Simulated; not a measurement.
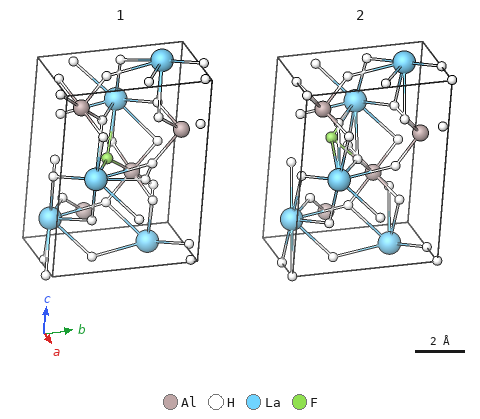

Two geometries of a defect cell of composition La₄Al₄H₂₄F, drawn at one scale. One is the start of a relaxation, the other its converged end. The picture is a ball-and-stick view of the cell of the calculation, reduced to other axes (origin shifted), seen slightly off an axis. Lengths and directions refer to the drawn axes.

Theory: DFT r2SCAN, scalar-relativistic, plane waves, PAW. Settings: plane-wave cutoff 500 eV; k-point mesh 2 × 2 × 2; occupations gaussian; smearing width 0.02 eV; collinear spin; atoms relaxed in a fixed cell; force threshold 0.03 eV/Å; at most 40 steps.

Which of the two is the end point?

Structure 1 is the relaxed one. Atoms near the defect were shaken at random by about 0.05 Å in each direction, so part of the fall in energy undoes that. Over 16 accepted moves (17 points after the start) the energy falls by 5.641 eV per cell of the calculation. Largest force component: 7.6 eV/Å at the start, 0.021 eV/Å at the end. 1 step only repeated the SCF at the same geometry. The atom that moves furthest is an H atom (1.67 Å along [2 2 −1]). Largest moves by element: H 1.67 Å, F 1.18 Å, Al 0.18 Å, La 0.13 Å. The cell doesn't change. Among the contacts that change: H–La 3.913 → 2.286 Å, H–H 2.396 → 0.879 Å, H–La 2.501 → 3.881 Å, Al–H 1.754 → 2.644 Å. New near contacts form, among them: H–La (3.91 → 2.29 Å). Near contacts open, among them: Al–H (1.75 → 2.64 Å), H–La (2.50 → 3.88 Å). Among the angles between lasting bonds that change: H–Al–H 180.0° → 168.1°, H–Al–H 180.0° → 172.5°, Al–H–La 139.3° → 132.3°.

Limits of the set-up: the periodic images lie only 6.5 Å apart, so the values are limited by the cell's size.

The r2SCAN relaxation behind this (33 atoms in its input) took 88 s of wall time on 8 threads of AMD EPYC 9R45 (Zen 5), with a peak memory of 2.2 GiB. The command was `dft run input.yaml --threads 8 --pin off --max-ram 14336MiB --backend cpu --events-out ev --progress --plain --runs-dir out`. The host was shared with other jobs. The program was a development build.
